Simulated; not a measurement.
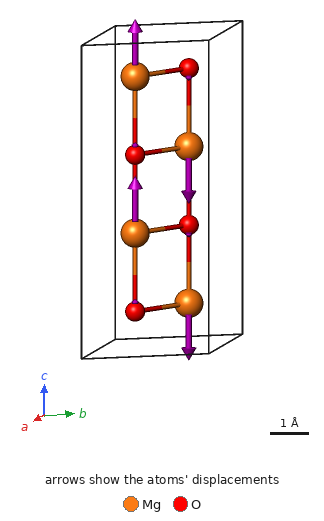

One vibrational mode of a crystal of MgO at the zone centre of a doubled cell. The purple arrows give the relative displacements of the atoms. Style: ball-and-stick. Shown: the cell of the calculation, slightly off an axis.

Method: DFT PBEsol, scalar-relativistic, plane waves, PAW. Set-up: plane-wave cutoff 420 eV; k-point mesh 6 × 6 × 4; occupations gaussian; smearing width 0.05 eV; no spin polarisation.

Frequencies are those without the non-analytic (LO–TO) term.

**What mode is this, and where does it lie in the spectrum?**

This is a non-degenerate mode at 405 cm⁻¹, level 5 of 10, counted from below (the three translations aside). All motion is along c of the drawn cell; atoms of one kind move against one another, with no net shift of any sublattice; it stretches the Mg–O bonds (2.10 Å); the kinetic energy is shared as Mg 99 %, O 1 %. It repeats in both halves of the doubled cell: it is a zone-centre mode of the crystal.

Run time: the PBEsol phonon run behind this took 22 s of wall time on 2 threads of Arm Neoverse V2, with a peak memory of 0.47 GiB. Command: `dft run input.yaml --threads 2 --pin off --max-ram 5120MiB --backend cpu --events-out ev --progress --plain --runs-dir out`. The host was shared with other jobs. The program was a development build.
